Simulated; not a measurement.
## A series of single points on TiSi$_{2}$

System: TiSi$_{2}$ (Immm, 3 atoms in the cell).
Method: DFT LDA, scalar-relativistic, plane waves, PAW, PAW set soft_1, no spin polarisation.

The 5 runs differ only in the geometry, by a shift of atoms along one path in a fixed cell. The shift s is measured from run 3: Si2 moves along the Cartesian direction (0.00, 0.00, 1.00), and Si3 with it in fixed proportion. The structure derives from a Materials Project entry.

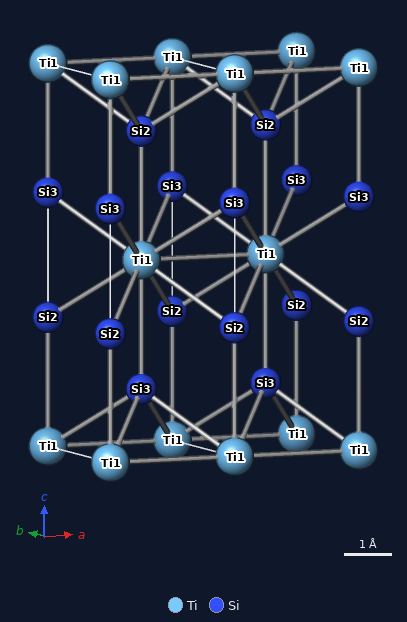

Figure 1. The structure of run 3 (ball-and-stick view of the cell 2 times as large as that of the calculation, set on its symmetry axes, repeated 2 × 1 × 1, seen slightly off an axis; atoms are numbered from 1 in the order of the input).

### Input of run 3
```yaml
crystal:
  lattice:
    - [-1.4410529458, 1.6701060708, 4.1004087654]
    - [1.4410529458, -1.6701060708, 4.1004087654]
    - [1.4410529458, 1.6701060708, -4.1004087654]
  atoms:
    - { symbol: Ti, position: [0.0, 0.0, 0.0] }
    - { symbol: Si, position: [0.3369712579, 0.3369712579, 0.0] }
    - { symbol: Si, position: [0.6630287421, 0.6630287421, 0.0] }
basis:
  ecutwfc: 520.0
kpoints:
  mp_grid: { grid: [18, 18, 18] }
hamiltonian:
  xc: lda
  pseudopotentials: { kind: paw, paw: { folder: soft_1 } }
scf:
  occupations: { method: gaussian, width: 0.15 }
output:
  forces: true
  stress: true
  eigenvalues: true
```

Command:
```bash
dft run input.yaml --threads 2 --pin off --max-ram 4096MiB --backend cpu --events-out ev --progress --plain --runs-dir out
```

Run 2 differs from it as follows:
```diff
-    - { symbol: Si, position: [0.3369712579, 0.3369712579, 0.0] }
-    - { symbol: Si, position: [0.6630287421, 0.6630287421, 0.0] }
+    - { symbol: Si, position: [0.3188444216, 0.3188444216, 0.0] }
+    - { symbol: Si, position: [0.6811555784, 0.6811555784, 0.0] }
```

### Results, with one run withheld

```csv
run,shift s of Si2 (Å),"free energy per atom, from the lowest run given (meV)",pressure (GPa),force along the path (eV/Å)
1,−0.1982,68.17,6.45,3.247
2,−0.1487,?,?,?
3,0.0000,0.00,5.16,−1.166
4,0.0496,28.57,6.64,−2.300
5,0.0991,76.43,8.91,−3.521
```

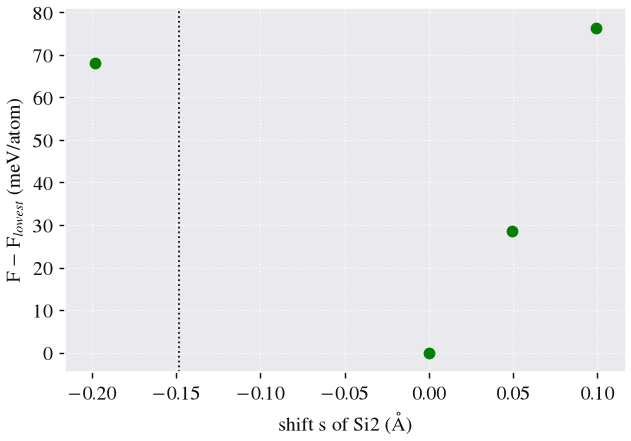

Figure 2. Free energy per atom of the runs given; the dotted line marks run 2.

Fit the runs given and predict run 2.

A quadratic polynomial in the coordinate, fitted to the 4 runs given, misses them by at most 0.30 meV per atom. With x = s + 0.0124, it reads F = −4.5664 + 306.43 x + 3756.6 x² (meV per atom). At run 2 it gives 23.46 meV per atom, and the run itself gives 23.76. The slope of the fit gives a force −dF/ds of 2.153 eV/Å along the path (summed over the atoms that move), and the printed forces give 2.129 eV/Å. The fit has its minimum at s = −0.0532 Å.

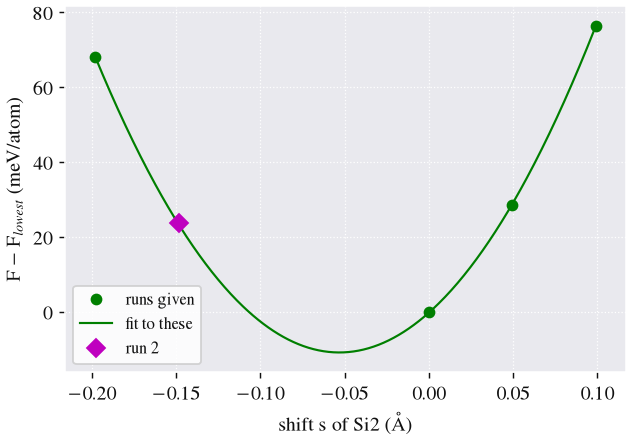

Figure 3. The fit and the withheld run.

### Output, shortened to warnings, some set-up lines, iterations and results (run 2)
```
Warning: [file] the record states the generating functional pbe (its physics header spells it `PBE`), which answers neither for hamiltonian.xc's functional nor for the lda family's — results may be inconsistent (PPs are generated against a specific XC)
Warning: [file] the record states the generating functional pbe (its physics header spells it `PBE`), which answers neither for hamiltonian.xc's functional nor for the lda family's — results may be inconsistent (PPs are generated against a specific XC)
Basis set: ecut = 520 eV, 1089 PW (Γ), FFT grids on a1+a3, a2+a3, a3
Symmetry: 8 space group operations
k-points: 865 of 5832
Initial density: superposition of atomic densities (chi_scale 0.1, normalization cell, long waves kept (reshape's long-wave potential 0.00 eV rms))
[...]
SCF iter   1: F=—  HF=-3669.275875 eV  |F-HF|=—  |Δ(HF+E_count)|=         —  Δρ=3.59e-2  dr2=9.36e-1  ethr=3.10e-3  ⟨swp⟩=5.2  Hψ=68369  notcnv=0
SCF iter   2: F=—  HF=-3669.084870 eV  |F-HF|=—  |Δ(HF+E_count)|=   1.91e-1  Δρ=2.28e-2  dr2=2.48e-1  ethr=3.10e-3  ⟨swp⟩=2.0  Hψ=22174  notcnv=0  defer=142
SCF iter   3: F=—  HF=-3669.004729 eV  |F-HF|=—  |Δ(HF+E_count)|=   8.01e-2  Δρ=1.23e-2  dr2=9.77e-2  ethr=1.24e-3  ⟨swp⟩=2.1  Hψ=22150  notcnv=0  defer=143
SCF iter   4: F=—  HF=-3668.985882 eV  |F-HF|=—  |Δ(HF+E_count)|=   1.88e-2  Δρ=1.40e-3  dr2=5.13e-4  ethr=4.88e-4  ⟨swp⟩=2.1  Hψ=17956  notcnv=0  defer=143
SCF iter   5: F=—  HF=-3668.985644 eV  |F-HF|=—  |Δ(HF+E_count)|=   2.39e-4  Δρ=3.09e-4  dr2=3.42e-5  ethr=2.56e-6  ⟨swp⟩=2.1  Hψ=19814  notcnv=0  defer=135
SCF iter   6: F=—  HF=-3668.985637 eV  |F-HF|=—  |Δ(HF+E_count)|=   6.44e-6  Δρ=3.08e-5  dr2=1.96e-7  ethr=1.71e-7  ⟨swp⟩=2.5  Hψ=17042  notcnv=0  defer=135
SCF iter   7: F=-3668.985637 eV  HF=-3668.985637 eV  |F-HF|=2.23e-8  |Δ(HF+E_count)|=   6.47e-9  Δρ=7.44e-6  dr2=2.71e-8  ethr=5.00e-10  ⟨swp⟩=5.8  Hψ=56824  notcnv=0
SCF 1 converged in 7 iterations: F = -3668.985637 eV  dr2 = 2.71e-8
SCF converged after 7 iterations
Free energy (F): -3668.985637 eV
Harris-Foulkes:  -3668.985637 eV  (|F-HF|=2.23e-8)
Internal energy: -3668.968671 eV  (E = F + TS)
E sigma→0 (E₀):  -3668.977154 eV
Entropy (-TS):   -0.016966 eV (-5.655 meV/atom)
Fermi energy:    13.270391 eV
--- Per-component energies (eV) ---
  E_band       = -91.369522
  E_kinetic    = 372.466236
  E_local      = -1035.238570  (includes V_loc(G=0)·N_el)
  E_nonlocal   = 112.641625
  E_hartree    = 443.053584
  E_xc         = -232.664835
  E_vxc        = -248.330392  (∫ρ·V_xc dr)
  E_paw        = -1963.931613  (= ΣΔE_a)
  E_vpaw       = -179.021939  (= ΣTr[D̂ρ^β])
  E_aug_tail   = -0.000003  (compensation charges beyond the density's cutoff)
  E_ewald      = -1365.789706
  E_core_change = 0.494612  (= ΣΔE_core)
  E_smearing   = -0.016966  (= −TS)
  E_closure    = 0.000000  (closes the sum)
  Σ components = -3668.985637   (vs F -3668.985637, Δ=0.00e0)
--- Forces (eV/Å), atoms counted from 1 ---
  atom   1  Ti     0.00000000     0.00000000     0.00000000
  atom   2  Si     0.00000000     0.00000000     1.06430754
  atom   3  Si     0.00000000     0.00000000    -1.06430754
  max |Σ_I F_I| component: 0.00e0 eV/Å
--- Stress (GPa, compression-positive) ---
        5.600553       0.000000       0.000000
        0.000000       2.641350       0.000000
        0.000000       0.000000       7.140511
  P = ⅓ Tr σ = 5.1275 GPa (51.275 kbar)
```

Warnings of the run: the PAW datasets were made with another functional.

Run times: 5 timed runs behind this (LDA single point; inputs of 3 atoms) took 29 to 40 s of wall time each (median 32 s), on 2 threads of Arm Neoverse N1. The hosts were shared with other jobs. The program was a development build.
